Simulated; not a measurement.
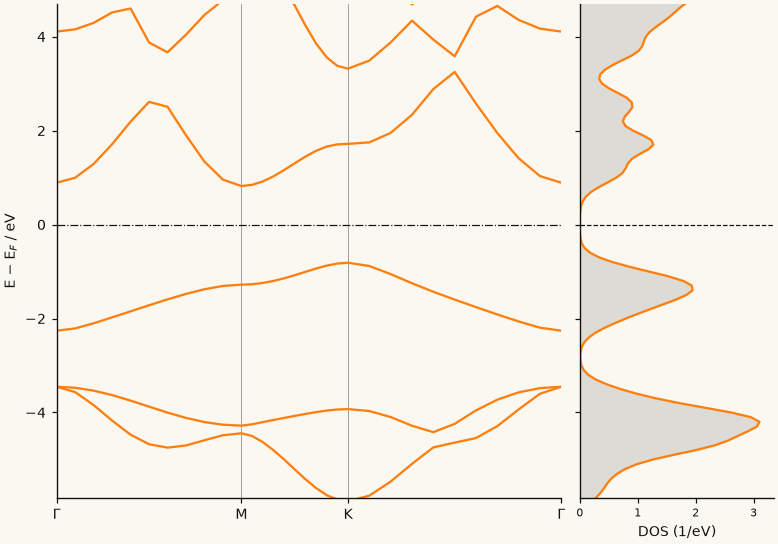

Band structure and density of states. Energies are counted from the Fermi level. The DOS curve is built from the levels of the k mesh with Gaussians 0.55 eV wide, which also blur the band edges; ripples of that width can come from the mesh.

Which system does the plot belong to?
A. a (001) slab of Co, 7 atoms in the cell, the (0 0 1) slab of Co, cut from the database cell, not relaxed; PBEsol
B. a single layer of BN, 2 atoms in the cell, relaxed with r2SCAN; PBE
C. a single layer of SnO, 2 atoms in the cell, relaxed with r2SCAN; PBE

Answer. C. The bands leave a gap. The gap along this path is 1.63 eV and indirect, from the valence-band top at K to the conduction-band bottom at M; the smallest direct gap is 2.10 eV, at M. At Γ the lowest conduction band lies only 0.07 eV higher. The top valence level at K is a single band, not degenerate (spin aside). The top valence band spans 1.4 eV and the lowest conduction band 2.4 eV.

Computed with an electronic-structure code: PBE, built-in PAW set, no spin polarisation, no spin-orbit coupling, 12×12×1 k mesh, 420 eV cutoff.

LDA, GGA and most meta-GGA functionals understate gaps. The sheet was built from a prototype and needn't be a known or stable phase.

Wall time of the runs: PBE band structure (2 runs, 2 atoms), 2.6 to 4.9 s each on 2 threads of AMD EPYC 7R13 (Zen 3); PBEsol band structure (7 atoms), 47 s on 4 threads of Arm Neoverse V1. Each time covers all that its run computed. The hosts were shared, and the program was a development build.
